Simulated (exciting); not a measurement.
# MgTe (F-43m) in exciting: notebook

One crystal, MgTe, is run at these levels: PBE, PBEsol; tasks: single point.

Everything below comes from runs of exciting sodium. Logs are shortened: lines on timing, memory, paths and dates and some standing lists are left out, and cuts for length are marked.

## Step 1: The crystal as given

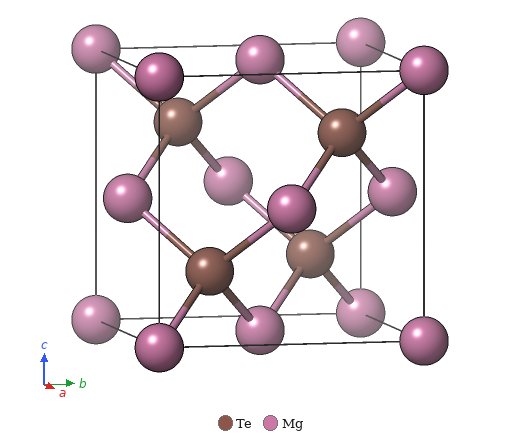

The structure, seen slightly off an axis (tellurium brown, magnesium pink).

The cell comes from a database or a generator and needn't be the stable form of this composition.

## Step 2: Single point, PBE

Contents of input.xml:

```xml
<input>
  <title>MgTe</title>
  <structure speciespath="./" tshift="false">
    <crystal scale="1">
      <basevect>0.000000000000 6.107592612284 6.107592612284</basevect>
      <basevect>6.107592612284 0.000000000000 6.107592612284</basevect>
      <basevect>6.107592612284 6.107592612284 0.000000000000</basevect>
    </crystal>
    <species speciesfile="Te.xml" rmt="2.3">
      <atom coord="0.250000000000 0.250000000000 0.250000000000"/>
    </species>
    <species speciesfile="Mg.xml" rmt="2">
      <atom coord="0.000000000000 0.000000000000 0.000000000000"/>
    </species>
  </structure>
  <groundstate do="fromscratch" ngridk="7 7 7" rgkmax="7.8" gmaxvr="14" lmaxapw="10" lmaxmat="10" lmaxvr="8" xctype="GGA_PBE" stype="Gaussian" swidth="0.00183747" nempty="10" ValenceRelativity="iora*" epsengy="1e-05" epspot="1e-05" maxscl="60" tforce="true" outputlevel="normal"/>
</input>
```

Potentials or basis: all-electron LAPW+lo, shipped species files, valence relativity iora*.

Launch:

```sh
$ OMP_NUM_THREADS=1 exciting_smp
```

INFO.OUT:

```text
================================================================================
EXCITING SODIUM started
All units are atomic (Hartree, Bohr, etc.)
================================================================================

********************************************************************************
* Ground-state run starting from atomic densities                              *
********************************************************************************

++++++++++++++++++++++++++++++++++++++++++++++++++++++++++++++++++++++++++++++++
+ Starting initialization                                                      +
++++++++++++++++++++++++++++++++++++++++++++++++++++++++++++++++++++++++++++++++

 Lattice vectors (cartesian) :
      0.0000000000      6.1075926123      6.1075926123
      6.1075926123      0.0000000000      6.1075926123
      6.1075926123      6.1075926123      0.0000000000

 Reciprocal lattice vectors (cartesian) :
     -0.5143749515      0.5143749515      0.5143749515
      0.5143749515     -0.5143749515      0.5143749515
      0.5143749515      0.5143749515     -0.5143749515

 Unit cell volume                           :     455.6592374020
 Brillouin zone volume                      :       0.5443765715

 Species :    1 (Te)
     parameters loaded from                 :    Te.xml
     name                                   :    tellurium
     nuclear charge                         :     -52.00000000
     electronic charge                      :      52.00000000
     atomic mass                            :  232600.57070000
     muffin-tin radius                      :       2.30000000
     # of radial points in muffin-tin       :     400

     atomic positions (lattice) :
       1 :   0.25000000  0.25000000  0.25000000

 Species :    2 (Mg)
     parameters loaded from                 :    Mg.xml
     name                                   :    magnesium
     nuclear charge                         :     -12.00000000
     electronic charge                      :      12.00000000
     atomic mass                            :   44305.30463000
     muffin-tin radius                      :       2.00000000
     # of radial points in muffin-tin       :     300

     atomic positions (lattice) :
       1 :   0.00000000  0.00000000  0.00000000

 Total number of atoms per unit cell        :       2

 Spin treatment                             :    spin-unpolarised

 Number of Bravais lattice symmetries       :      48
 Number of crystal symmetries               :      24

 k-point grid                               :       7    7    7
 Total number of k-points                   :      30
 k-point set is reduced with crystal symmetries

 R^MT_min * |G+k|_max (rgkmax)              :       7.80000000
 Species with R^MT_min                      :       2 (Mg)
 Maximum |G+k| for APW functions            :       3.90000000
 Maximum |G| for potential and density      :      14.00000000

 G-vector grid sizes                        :      40    40    40
 Total number of G-vectors                  :   21187

 Maximum angular momentum used for
     APW functions                          :      10
     computing H and O matrix elements      :      10
     potential and density                  :       8
     inner part of muffin-tin               :       2

 Total nuclear charge                       :     -64.00000000
 Total electronic charge                    :      64.00000000
 Total core charge                          :      38.00000000
 Total valence charge                       :      26.00000000

 Number of empty states                     :      10
 Total number of valence states             :      24

 Maximum Hamiltonian size                   :     493
 Maximum number of plane-waves              :     471
 Total number of local-orbitals             :      22

 Exchange-correlation type                  :      20
     Perdew-Burke-Ernzerhof, Phys. Rev. Lett. 77, 3865 (1996)
     Generalised gradient approximation (GGA)

 Smearing scheme                            :    Gaussian
 Smearing width                             :       0.00183747

 Using multisecant Broyden potential mixing

++++++++++++++++++++++++++++++++++++++++++++++++++++++++++++++++++++++++++++++++
+ Ending initialization                                                        +
++++++++++++++++++++++++++++++++++++++++++++++++++++++++++++++++++++++++++++++++

********************************************************************************
* Groundstate module started                                                   *
********************************************************************************
 Output level for this task is set to normal

++++++++++++++++++++++++++++++++++++++++++++++++++++++++++++++++++++++++++++++++
+ Self-consistent loop started                                                 +
++++++++++++++++++++++++++++++++++++++++++++++++++++++++++++++++++++++++++++++++
 Density and potential initialised from atomic data

++++++++++++++++++++++++++++++++++++++++++++++++++++++++++++++++++++++++++++++++
+ SCF iteration number :    1                                                  +
++++++++++++++++++++++++++++++++++++++++++++++++++++++++++++++++++++++++++++++++
 Total energy                               :     -7000.99792886
 _______________________________________________________________
 Fermi energy                               :         0.10623564
 Kinetic energy                             :      7385.95160727
 Coulomb energy                             :    -14194.23378439
 Exchange energy                            :      -189.46604254
 Correlation energy                         :        -3.24970920

 DOS at Fermi energy (states/Ha/cell)       :         0.00000000

 Electron charges :
     core                                   :        38.00000000
     core leakage                           :         0.00213591
     valence                                :        26.00000000
     interstitial                           :         4.50912186
     charge in muffin-tin spheres :
                  atom     1    Te          :        49.24417478
                  atom     2    Mg          :        10.24670336
     total charge in muffin-tins            :        59.49087814
     total charge                           :        64.00000000

 Estimated fundamental gap                  :         0.09705286
        valence-band maximum at    1      0.0000  0.0000  0.0000
     conduction-band minimum at    1      0.0000  0.0000  0.0000

++++++++++++++++++++++++++++++++++++++++++++++++++++++++++++++++++++++++++++++++
+ SCF iteration number :    2                                                  +
++++++++++++++++++++++++++++++++++++++++++++++++++++++++++++++++++++++++++++++++
 Total energy                               :     -6998.80876109
 _______________________________________________________________
 Fermi energy                               :         0.11099250
 Kinetic energy                             :      7387.46004478
 Coulomb energy                             :    -14193.59118297
 Exchange energy                            :      -189.42813619
 Correlation energy                         :        -3.24948672

 DOS at Fermi energy (states/Ha/cell)       :         0.00000000

 Electron charges :
     core                                   :        38.00000000
     core leakage                           :         0.00214824
     valence                                :        26.00000000
     interstitial                           :         4.55704101
     charge in muffin-tin spheres :
                  atom     1    Te          :        49.18170235
                  atom     2    Mg          :        10.26125664
     total charge in muffin-tins            :        59.44295899
     total charge                           :        64.00000000
[... 505 lines left out ...]
++++++++++++++++++++++++++++++++++++++++++++++++++++++++++++++++++++++++++++++++
+ SCF iteration number :   18                                                  +
++++++++++++++++++++++++++++++++++++++++++++++++++++++++++++++++++++++++++++++++
 Total energy                               :     -6997.30728585
 _______________________________________________________________
 Fermi energy                               :         0.11727407
 Kinetic energy                             :      7388.42527255
 Coulomb energy                             :    -14193.08252686
 Exchange energy                            :      -189.40054683
 Correlation energy                         :        -3.24948472

 DOS at Fermi energy (states/Ha/cell)       :         0.00000000

 Electron charges :
     core                                   :        38.00000000
     core leakage                           :         0.00213464
     valence                                :        26.00000000
     interstitial                           :         4.60959291
     charge in muffin-tin spheres :
                  atom     1    Te          :        49.11070933
                  atom     2    Mg          :        10.27969776
     total charge in muffin-tins            :        59.39040709
     total charge                           :        64.00000000

 Estimated fundamental gap                  :         0.08887838
        valence-band maximum at    1      0.0000  0.0000  0.0000
     conduction-band minimum at    1      0.0000  0.0000  0.0000

 RMS change in effective potential (target) :  0.318422E-07  ( 0.100000E-04)
 Absolute change in total energy   (target) :  0.461131E-05  ( 0.100000E-04)
 Charge distance                   (target) :  0.348322E-08  ( 0.100000E-04)
 Abs. change in max-nonIBS-force   (target) :   0.00000      ( 0.500000E-04)

++++++++++++++++++++++++++++++++++++++++++++++++++++++++++++++++++++++++++++++++
| Convergency criteria checked for the last 2 iterations                       +
| Convergence targets achieved. Performing final SCF iteration                 +
++++++++++++++++++++++++++++++++++++++++++++++++++++++++++++++++++++++++++++++++
 Total energy                               :     -6997.30728674
 _______________________________________________________________
 Fermi energy                               :         0.11727407
 Kinetic energy                             :      7388.42527182
 Coulomb energy                             :    -14193.08252700
 Exchange energy                            :      -189.40054685
 Correlation energy                         :        -3.24948472

 DOS at Fermi energy (states/Ha/cell)       :         0.00000000

 Electron charges :
     core                                   :        38.00000000
     core leakage                           :         0.00213464
     valence                                :        26.00000000
     interstitial                           :         4.60959288
     charge in muffin-tin spheres :
                  atom     1    Te          :        49.11070936
                  atom     2    Mg          :        10.27969775
     total charge in muffin-tins            :        59.39040712
     total charge                           :        64.00000000

 Estimated fundamental gap                  :         0.08887838
        valence-band maximum at    1      0.0000  0.0000  0.0000
     conduction-band minimum at    1      0.0000  0.0000  0.0000

++++++++++++++++++++++++++++++++++++++++++++++++++++++++++++++++++++++++++++++++
+ Self-consistent loop stopped                                                 +
++++++++++++++++++++++++++++++++++++++++++++++++++++++++++++++++++++++++++++++++
 STATE.OUT is written

--------------------------------------------------------------------------------
- Writing atomic positions and forces                                          -
--------------------------------------------------------------------------------

 Atomic positions (lattice) :
 atom     1  Te  :     0.25000000    0.25000000    0.25000000
 atom     2  Mg  :     0.00000000    0.00000000    0.00000000

 Total atomic forces including IBS (cartesian) :
 atom     1  Te  :     0.00000000   -0.00000000   -0.00000000
 atom     2  Mg  :    -0.00000000    0.00000000    0.00000000

 Atomic force components including IBS (cartesian) :
 atom     1  Te  :     0.00000000   -0.00000000   -0.00000000   HF force
                 :     0.00000000    0.00000000    0.00000000   core correction
                 :     0.00000000   -0.00000000    0.00000000   IBS correction
 atom     2  Mg  :    -0.00000000    0.00000000    0.00000000   HF force
                 :    -0.00000000   -0.00000000   -0.00000000   core correction
                 :    -0.00000000    0.00000000   -0.00000000   IBS correction

********************************************************************************
* Groundstate module stopped                                                   *
********************************************************************************

================================================================================
| EXCITING SODIUM stopped                                                      =
================================================================================
```

It took 2.9 min on 1 thread of Arm Neoverse V2, shared host; peak memory 0.16 GiB.

Results:

```
Free energy                                       : -190406.4313 eV
Band gap on the k mesh                            : 2.42 eV, direct
All electrons inside the program's atomic spheres : Te 49.11; Mg 10.28 (radii Te 2.3, Mg 2.0 bohr)
```

Caveat: spin-orbit coupling is left out, which moves the levels of the heavy elements. PBE gaps usually lie below the measured ones, often by a third to a half.

## Step 3: Single point, PBEsol

Edit input.xml of step 2 so:

```diff
@@ -15,3 +15,3 @@
   </structure>
-  <groundstate do="fromscratch" ngridk="7 7 7" rgkmax="7.8" gmaxvr="14" lmaxapw="10" lmaxmat="10" lmaxvr="8" xctype="GGA_PBE" stype="Gaussian" swidth="0.00183747" nempty="10" ValenceRelativity="iora*" epsengy="1e-05" epspot="1e-05" maxscl="60" tforce="true" outputlevel="normal"/>
+  <groundstate do="fromscratch" ngridk="7 7 7" rgkmax="7.8" gmaxvr="14" lmaxapw="10" lmaxmat="10" lmaxvr="8" xctype="GGA_PBE_SOL" stype="Gaussian" swidth="0.00073499" nempty="10" ValenceRelativity="iora*" epsengy="1e-05" epspot="1e-05" maxscl="60" tforce="true" outputlevel="normal"/>
 </input>
```

Potentials or basis: all-electron LAPW+lo, shipped species files, valence relativity iora*.

Launch:

```sh
$ OMP_NUM_THREADS=1 exciting_smp
```

It took 3.5 min on 1 thread of Arm Neoverse V2, shared host; peak memory 0.16 GiB.

It converged, with:

```yaml
Free_energy: -190316.0925 eV
Band_gap_on_the_k_mesh: 2.30 eV, direct
All_electrons_inside_the_program's_atomic_spheres: Te 49.11; Mg 10.28 (radii Te 2.3, Mg 2.0 bohr)
```

Levels at points of the mesh, in eV from the valence-band top:
```tsv
k point	band 9	band 10	band 11	band 12	band 13	band 14	band 15	band 16	band 17	band 18
(0.00, 0.00, 0.00)	-35.02	-10.22	0.00	0.00	0.00	2.30	5.44	5.44	5.44	8.60
```

Caveat: spin-orbit coupling is left out, which moves the levels of the heavy elements. A hybrid or GW would open this gap; PBEsol tends to underestimate it.
